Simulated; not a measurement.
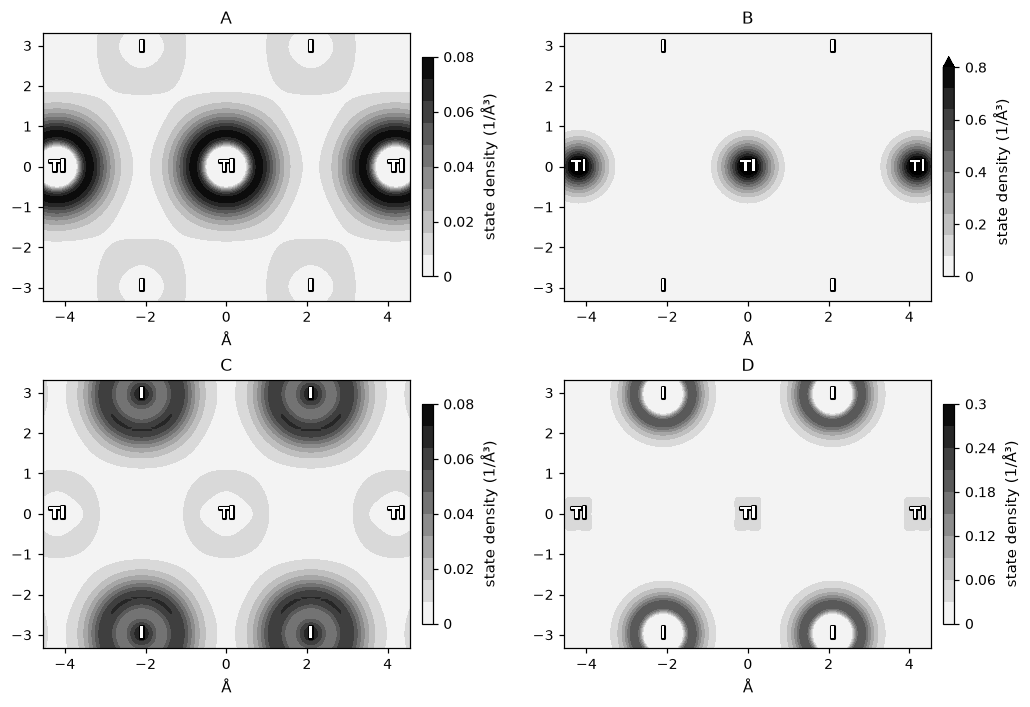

TlI: densities of the states in four energy windows, on the (11̄0) plane of the conventional cell.

Space group Pm-3m. Spin-orbit coupling, left out here, splits and shifts the levels of such heavy elements, by tenths of an eV up to several eV.

Method: DFT PBE, scalar-relativistic, plane waves, PAW.

Core electrons are frozen (PAW), so the fields are smoothed inside the atomic spheres.

Match the panels to the energy ranges (zero at the valence-band maximum): −11.8 to −10.9 eV, −10.30 to −9.97 eV, −5.6 to −3.3 eV and −2.8 to 0.0 eV.

Panel A: −5.6 to −3.3 eV, a separate group of bands, mainly Tl 6s (75 %) and I 5p (15 %).
Panel B: −10.30 to −9.97 eV, a separate group of bands, mainly Tl 5d (over 95 %).
Panel C: −2.8 to 0.0 eV, the whole upper valence band, mainly I 5p (80 %) and Tl 6p (10 %).
Panel D: −11.8 to −10.9 eV, a separate group of bands, mainly I 5s (85 %).
The characters are Löwdin shares on a minimal set of atomic orbitals.

The run took 7 s on 1 thread of Arm Neoverse N1, with other jobs on the host, peak memory 0.36 GiB.
